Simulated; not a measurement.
System: ZrO$_{2}$.

```yaml
crystal:
  lattice:
    - [5.26000, 0.00000, 0.00000]
    - [0.00000, 5.06800, 0.00000]
    - [0.00000, 0.00000, 5.07700]
  atoms:
    - { symbol: Zr, position: [0.53000, 0.73300, 0.25000] }
    - { symbol: Zr, position: [0.47000, 0.26700, 0.75000] }
    - { symbol: Zr, position: [0.03000, 0.26700, 0.25000] }
    - { symbol: Zr, position: [0.97000, 0.73300, 0.75000] }
    - { symbol: O, position: [0.72900, 0.46300, 0.50000] }
    - { symbol: O, position: [0.27100, 0.53700, 0.00000] }
    - { symbol: O, position: [0.22900, 0.53700, 0.50000] }
    - { symbol: O, position: [0.77100, 0.46300, 0.00000] }
    - { symbol: O, position: [0.86100, 0.93200, 0.39400] }
    - { symbol: O, position: [0.13900, 0.06800, 0.89400] }
    - { symbol: O, position: [0.36100, 0.06800, 0.39400] }
    - { symbol: O, position: [0.63900, 0.93200, 0.89400] }
```

Space group Pca2₁; computed pressure about 7 GPa in this cell; the program warned that the cutoff is below the recommended one.

Theory: Kohn-Sham DFT of a periodic cell, PBE, built-in PAW.

### What will maps of the valence pseudo-density and electron localisation function show?

Zr–O (2.05 Å): ρ at the midpoint is about 0.76 e/Å³; the ELF peaks at about 0.85 in the valence shell of O, 0.6 Å from its nucleus, and drops to about 0.25 between the two atoms: no localised pair shows between them.
Zr–O (2.14 Å): ρ at the midpoint is about 0.62 e/Å³; the ELF peaks at about 0.85 in the valence shell of O, 0.6 Å from its nucleus, and drops to about 0.20 between the two atoms: no shared electron pair shows on this line.
Zr–O (2.26 Å): the density is about 0.47 e/Å³ at the midpoint; the ELF peaks at about 0.85 in the valence shell of O, 0.6 Å from its nucleus, and drops to about 0.15 between the two atoms: no shared electron pair shows on this line.

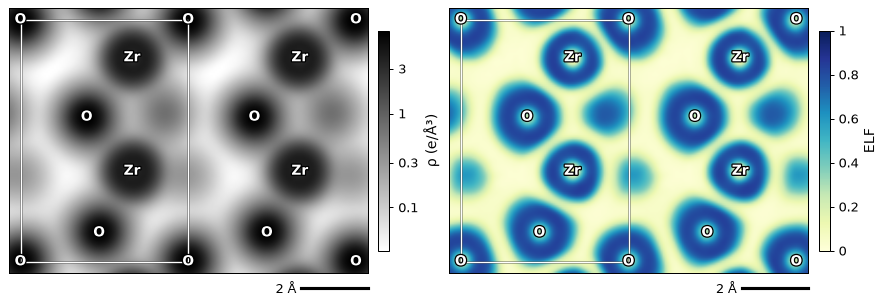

Computed valence pseudo-density and electron localisation function on the (101̄) plane of the conventional cell, in this order. Atoms just off the plane (O, 0.8 Å away) can leave unmarked features too.

Core electrons are frozen (PAW), and the valence fields are smoothed inside the atomic spheres.

The PBE single point behind this (12 atoms in its input) needed 5.1 s of wall time on 4 threads of Arm Neoverse V2, with a peak memory of 0.47 GiB. Command: `dft run input.yaml --threads 4 --pin off --max-ram 11264MiB --backend cpu --events-out ev --progress --plain --runs-dir out`. The host was shared, so the time is rough. The program was a development build.
